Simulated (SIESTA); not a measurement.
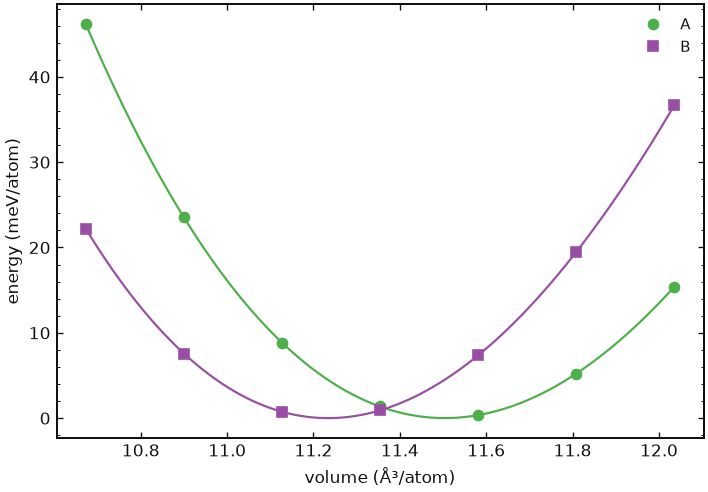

The figure compares two calculations of the energy against volume, each curve from its own zero. The first is for TiO₂, space group I4_1/amd (No. 141).

The cell holds 6 atoms.

How it was computed, with SIESTA 5.4.2: DFT in numerical atomic orbitals with pseudopotentials, no spin polarisation; energies at scaled volumes of the given cell, shape and fractions fixed, counted from the fit's minimum, third-order Birch-Murnaghan fit. Level: LDA.

k mesh 8×8×8; occupations Fermi–Dirac; smearing width 0.05 eV; potentials PseudoDojo 0.4 standard, converted to PSML, two zetas on semicore shells; program settings basis DZP, mesh cutoff 800 Ry.

In the second, the level changes from LDA to PBEsol. The second calculation uses k mesh 10×10×10.

Which of A and B is the second calculation, and what did the change do?

A. The equilibrium volume rises from 11.23 to 11.50 Å³/atom (+2.4 %) and the bulk modulus falls from 232 to 217 GPa (−6.5 %).

For both, limits of the calculation: mulliken charges of long orbitals; the atomic fractions, and in a volume scan the shape, are frozen while scaling, which makes layered, chain and framework solids too stiff.

V0 and the bulk modulus come from third-order Birch–Murnaghan fits.

Wall-clock times with 6 atoms in the input: PBEsol single point (7 runs), 2.2 to 2.6 min each; LDA single point (7 runs), 2.7 to 3.7 min each; PBEsol equation of state, 17 min; LDA equation of state, 24 min. They ran on one thread of Arm Neoverse V2 or Intel Xeon Platinum 8259CL (Skylake/Cascade Lake). Each time covers all that its run computed. The hosts were shared with other jobs.
